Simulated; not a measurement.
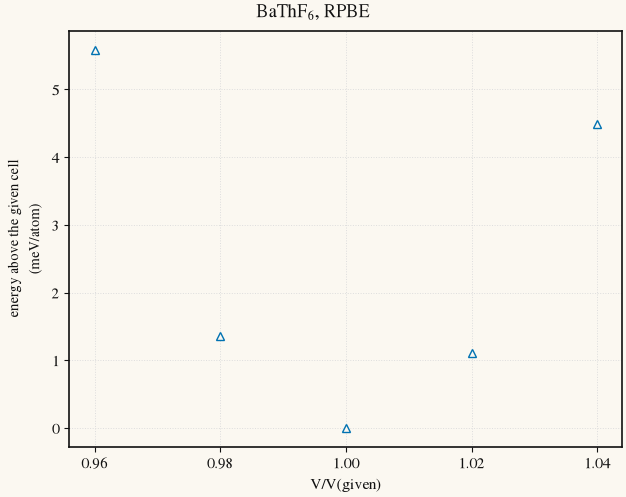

Caption: Energy above the given cell against V/V(given) for BaThF₆, space group P-6m2 (No. 187).

V(given) is 16.29 Å³/atom.

The energy above the given cell is 5.59 meV/atom at V/V(given) 0.96 and 4.49 meV/atom at 1.04; the lowest computed point is at V/V(given) 1.00 (0.00 meV/atom), and no other minimum shows among the points. The bulk modulus is 61.6 GPa. The bulk modulus pressure slope is 4.92. The gap on the k mesh is 4.97 eV.

How it was computed, with an electronic-structure code: plane-wave density functional theory, PAW datasets, Gaussian smearing 0.05 eV: equation of state, the given zero-pressure cell scaled in volume with shape and atoms relaxed (as far as symmetry leaves them free). Level: RPBE, no spin polarisation. The state reached is without moments.

- exact exchange fraction: 0
- fraction rule: fixed
- exchange screening: 0 1/Å
- wave cutoff: 420 eV
- k mesh: 6×6×4

Cell as given: a = 4.334 Å, b = 4.334 Å, c = 8.011 Å, α = 90.00°, β = 90.00°, γ = 120.00°; 8 atoms.

Note: no spin-orbit coupling, which matters for these elements.

Run times: 5 of the runs behind this (RPBE fixed-volume relaxation; inputs of 8 atoms) needed 7.4 to 9.6 s of wall time each (median 9.2 s), on 8 threads of Arm Neoverse V2. The hosts were shared, and the program was a development build.
